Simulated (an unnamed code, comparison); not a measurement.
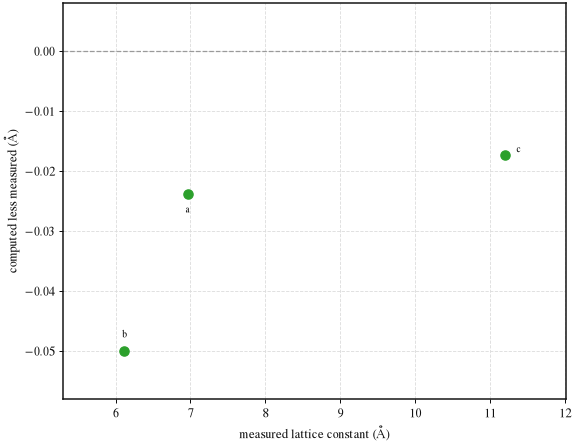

**Figure.** Comparison of calculated and measured values of the lattice constant for MgNH₁₆PO₁₀, space group Pmn2_1 (No. 31). The deviations are plotted against the measured values.

The measurement: X-ray diffraction; bulk crystal.

The mean deviation, computed less measured, is −0.03 Å and the mean absolute deviation 0.03 Å; every computed value is too low. The largest miss is that of b: 6.07 computed against 6.12 Å measured. The values, computed (measured): a 6.94 (6.96); b 6.07 (6.12); c 11.19 (11.21).

How it was computed, with the unnamed code: density functional and related methods for the ideal system with static nuclei, beside a published experiment.

| setting | value |
| --- | --- |
| method | r2SCAN |
| wave cutoff | 500 eV |
| k mesh | 4x4x2 |

Note: measured value quoted from an earlier experiment; about the measurement of a: literature value from cited reference; measurement temperature not stated; same lattice constant in the same Pmn2_1 setting; measured at an unstated temperature, computed with static nuclei; about the measurement of b: literature value from cited reference; measurement temperature not stated; same lattice constant in the same Pmn2_1 setting; measured at an unstated temperature, computed with static nuclei; about the measurement of c: literature value from cited reference; measurement temperature not stated; same lattice constant in the same Pmn2_1 setting; measured at an unstated temperature, computed with static nuclei.

Run times: 7 of the runs behind this (unnamed code; inputs of 58 atoms) needed 8.1 s to 2.5 min of wall time each (median 2 min), on 8 threads of Intel Xeon 6975P-C (Granite Rapids). Of these: r2SCAN cell relaxation, 2.5 min. Launch command: `dft run input.yaml --threads 8 --pin off --max-ram 22528MiB --backend cpu --events-out ev --progress --plain --runs-dir out`. The hosts were shared, and the unnamed code was a development build.
